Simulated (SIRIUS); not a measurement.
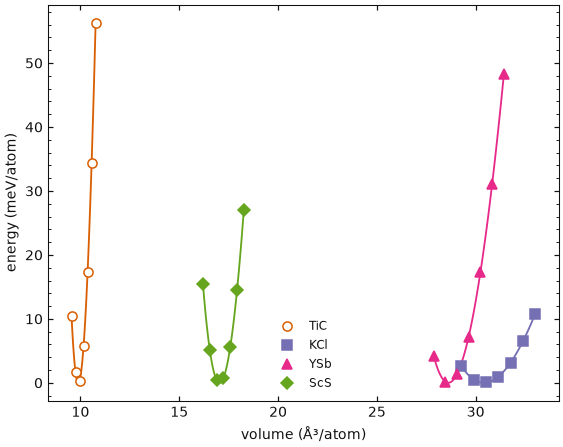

The picture above shows the energy against volume, with one curve for each compound, for KCl, ScS, TiC and YSb (all in space group Fm-3m (No. 225)).

Computed with SIRIUS 7.12.0: all-electron LAPW DFT, no spin polarisation; energies at scaled volumes of the given cell, shape and fractions fixed, counted from the fit's minimum, third-order Birch-Murnaghan fit. Level: PBEsol.

| setting | value |
| --- | --- |
| occupations | Fermi–Dirac |
| smearing width | 0.05 eV |
| potentials | all electron FP LAPW |

Settings that differ: TiC: k mesh 11×11×11; KCl: k mesh 7×7×7; YSb: k mesh 8×8×8; ScS: k mesh 9×9×9.

**Order the curves by fitted equilibrium volume, smallest first.**

TiC 9.890, ScS 17.039, YSb 28.617, KCl 30.415 Å³/atom.

**Order the curves by fitted bulk modulus, smallest first.**

KCl 18.4, YSb 66.6, ScS 109.9, TiC 267.7 GPa.

Time and hardware: 4 timed runs behind this (PBEsol equation of state; inputs of 2 atoms) took 3.6 to 5.1 min of wall time each, on one thread of various AMD EPYC, Arm Neoverse and Intel Xeon processors. The hosts were shared with other jobs, which can slow a run.
